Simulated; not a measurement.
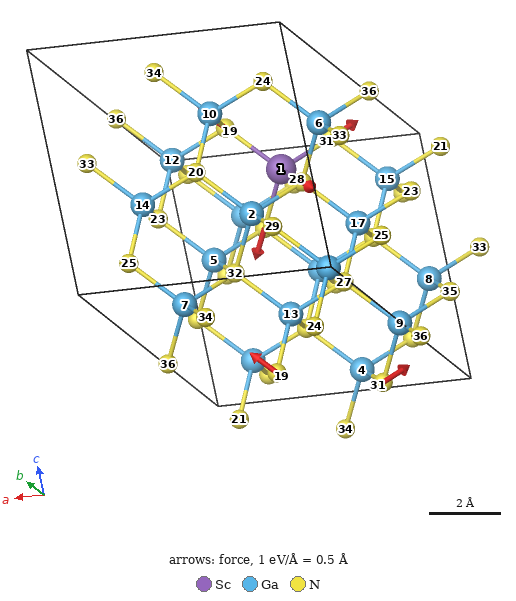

Starting geometry of a defect cell of composition ScGa17N18 with the computed forces as red arrows. A ball-and-stick model of the cell of the calculation, seen from a free direction.

Method: DFT PBE, scalar-relativistic, plane waves, PAW. Settings: plane-wave cutoff 420 eV; k-point mesh 2 × 2 × 2; occupations gaussian; smearing width 0.02 eV; mesh shifted by (0.5, 0.5, 0.5); no spin polarisation; atoms relaxed in a fixed cell; force threshold 0.03 eV/Å; at most 40 steps.

Q: Is this structure relaxed? If not, where do the atoms go?

A: It isn't relaxed: the largest force vector, on N atoms, is 2.13 eV/Å. The atoms end up moving mostly along the starting forces (cosine between the two patterns 0.93). The largest moves, 0.10 Å, are those of N atoms. Largest moves by element: N 0.10 Å, Ga 0.03 Å, Sc 0.02 Å. The lattice vectors keep their values. Some distances before and after: N–Sc 1.975 → 2.079 Å, N–Sc 1.967 → 2.060 Å, Ga–N 1.967 → 1.946 Å, Ga–N 1.975 → 1.990 Å. Bond angles that change, for instance: Sc–N–Ga 109.2° → 106.6°, N–Ga–N 109.8° → 107.2°, Ga–N–Ga 109.2° → 111.4°. After 3 accepted moves (4 points after the start) the energy has fallen by 0.396 eV per cell of the calculation. The largest force component goes from 2 to 0.0085 eV/Å. 1 step only repeated the SCF at the same geometry. The run took 30 s on 8 threads of Arm Neoverse V1, with other jobs on the host, peak memory 1.2 GiB.

Limits of the set-up: the periodic images lie only 7.7 Å apart, so the values are limited by the cell's size.
